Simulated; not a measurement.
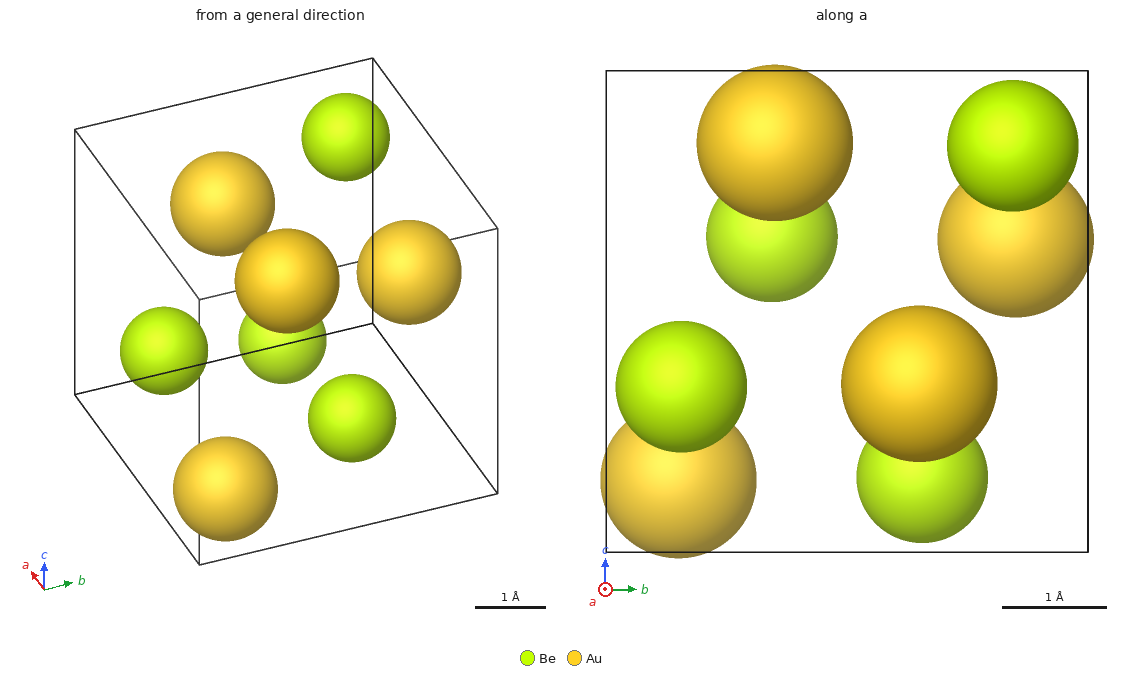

We look at a spheres-only model of the crystal from a general direction and along the a axis. The wireframe shows the conventional unit cell.

Cell: a = 4.67 Å, b = 4.67 Å, c = 4.67 Å, α = 90.00°, β = 90.00°, γ = 90.00°.

> Work out the formula from the picture.

BeAu. The cell holds 4 Be, 4 Au, counting shared atoms by their share.

> Name the space group.

P2_13 (No. 198), with Be on 4a and Au on 4a.

Its origin is a structure as deposited in the Crystallography Open Database. Earlier steps of the study may have refined or changed the cell and positions. A calculation with the program used it as input.

At this level of theory the cell isn't at rest (compressed, at 5 GPa), so its distances can differ from those at equilibrium, the more so the softer the solid.

Timing: the PBE single point behind this (8 atoms in its input) took 2.1 s (wall time) on one thread of Intel Xeon 6975P-C (Granite Rapids), with a peak memory of 0.36 GiB. The host was shared, and the program was a development build.
